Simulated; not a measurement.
System: SrCl₂, space group Fm-3m (No. 225).

Starting cell:
```yaml
crystal:
  lattice:
    - [0.00000, 3.48550, 3.48550]
    - [3.48550, 0.00000, 3.48550]
    - [3.48550, 3.48550, 0.00000]
  atoms:
    - { symbol: Sr, position: [0.00000, 0.00000, 0.00000] }
    - { symbol: Cl, position: [0.25000, 0.25000, 0.25000] }
    - { symbol: Cl, position: [0.75000, 0.75000, 0.75000] }
```

Method: all atoms of one element of a crystal moved along a line, all else fixed, by plane-wave density functional theory with PAW datasets, free energies less that of the undisturbed cell, pressure positive in compression; scalar-relativistic. Level: PBE, no spin polarisation.

wave cutoff 420 eV; k mesh 6×6×6; occupations Gaussian; smearing width 0.05 eV; k shift (0, 0, 0) (mesh steps); start as given; moved element Cl; direction (0.7071, −0.7071, 0) (Cartesian unit vector).

The points at displacement −0.075, −0.025, 0.05 and 0.1 follow from computed ones by symmetry.

Describe the result: the energy change, force along the direction (sum over moved atoms) and pressure against displacement. The displacement takes the values −0.1000, −0.0750, −0.0500, −0.0250, 0.0000, 0.0125, 0.0250, 0.0375, 0.0500, 0.0625, 0.0750, 0.0875, 0.1000 Å.

The energy change is 0.0136 eV/cell at displacement −0.1000 Å and 0.0136 eV/cell at 0.1000 Å; the lowest computed point is at displacement 0.0000 Å (0.0000 eV/cell). The force along the direction (sum over moved atoms) falls from 0.2749 eV/Å at displacement −0.1000 Å to −0.2749 eV/Å at 0.1000 Å, and changes sign near 0.000 Å. The pressure goes from 1.203 GPa at displacement −0.1000 Å to 1.203 GPa at 0.1000 Å, not monotonically, with a low of 1.082 GPa at 0.0000 Å. The harmonic force constant k (E = k x²/2 near the start) is 2.7 eV/Å².

```csv
displacement (Å),energy change (eV/cell),force along the direction (sum over moved atoms) (eV/Å),pressure (GPa)
-0.1000,0.0136,0.2749,1.203
-0.0750,0.0076,0.2045,1.150
-0.0500,0.0034,0.1355,1.112
-0.0250,0.0008,0.0676,1.089
0.0000,0.0000,0.0000,1.082
0.0125,0.0002,-0.0337,1.084
0.0250,0.0008,-0.0676,1.089
0.0375,0.0019,-0.1013,1.099
0.0500,0.0034,-0.1355,1.112
0.0625,0.0053,-0.1697,1.129
0.0750,0.0076,-0.2045,1.150
0.0875,0.0104,-0.2396,1.174
0.1000,0.0136,-0.2749,1.203
```

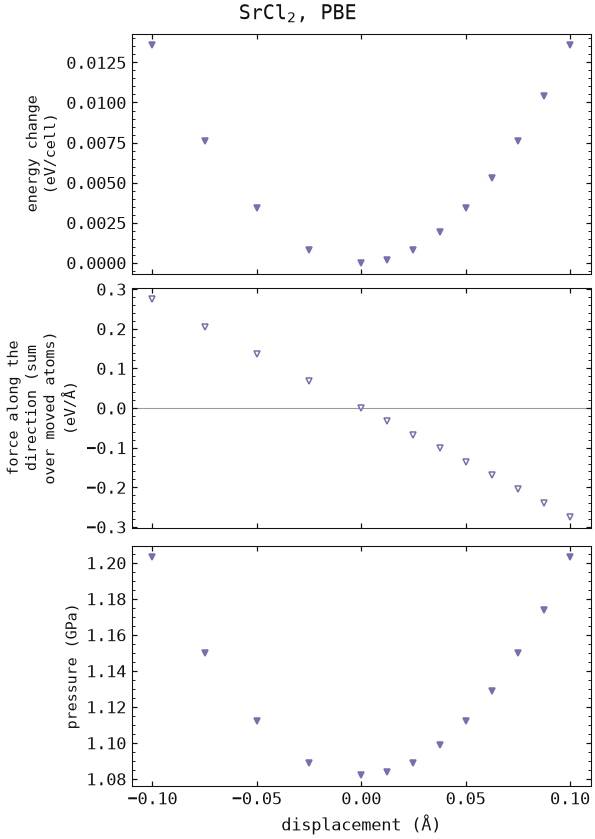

Limits of the calculation: reference crystal is not relaxed.

Run times: 8 of the runs behind this (PBE single point; inputs of 3 atoms) took 1.1 to 8.4 s of wall time each (median 5.9 s), on one thread of Arm Neoverse V2 or Intel Xeon 6975P-C (Granite Rapids). Launch command: `dft run input.yaml --threads 1 --pin off --max-ram 2560MiB --backend cpu --events-out ev --progress --plain --runs-dir out`. The hosts were shared, and the program was a development build.
